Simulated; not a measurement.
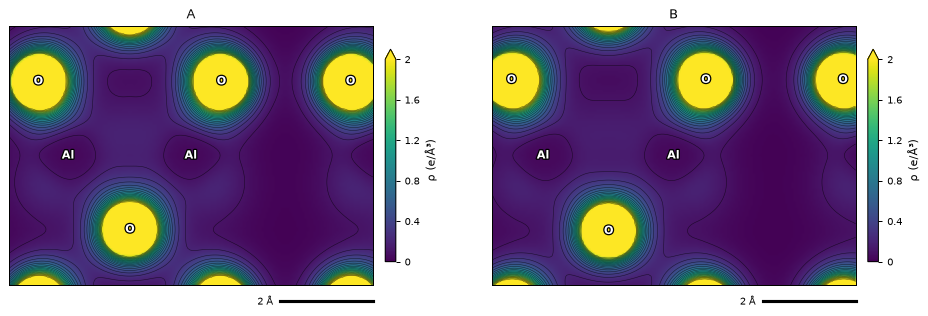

Al₂O₃. The valence pseudo-density of two cells that differ in size and shape, on the (110) plane of each (indices in the axes of the calculation cell), at one length scale and on one colour scale: B has 9.9 Å³ an atom and A 8.9.

All numbers below come from an electronic-structure code, DFT LDA+D3(BJ), scalar-relativistic, plane waves, PAW.

Core electrons are frozen (PAW), and the valence fields are smoothed inside the atomic spheres.

What changes from the larger cell to the smaller?

From the larger cell to the smaller, the shortest Al–O contact goes from 1.77 to 1.72 Å, and the density at its midpoint from 0.79 to 0.85 e/Å³; the pressure goes from −4.1 to 17 GPa; the Kohn–Sham gap goes from 4.8 eV to 5.3 eV.

PAW datasets: the set soft_1.

Of two timed runs behind this (LDA+D3(BJ) single point; inputs of 5 atoms), the shorter needed 10 s of wall time and the longer 11 s, on one thread of Arm Neoverse N1. The hosts were shared, and the program was a development build.
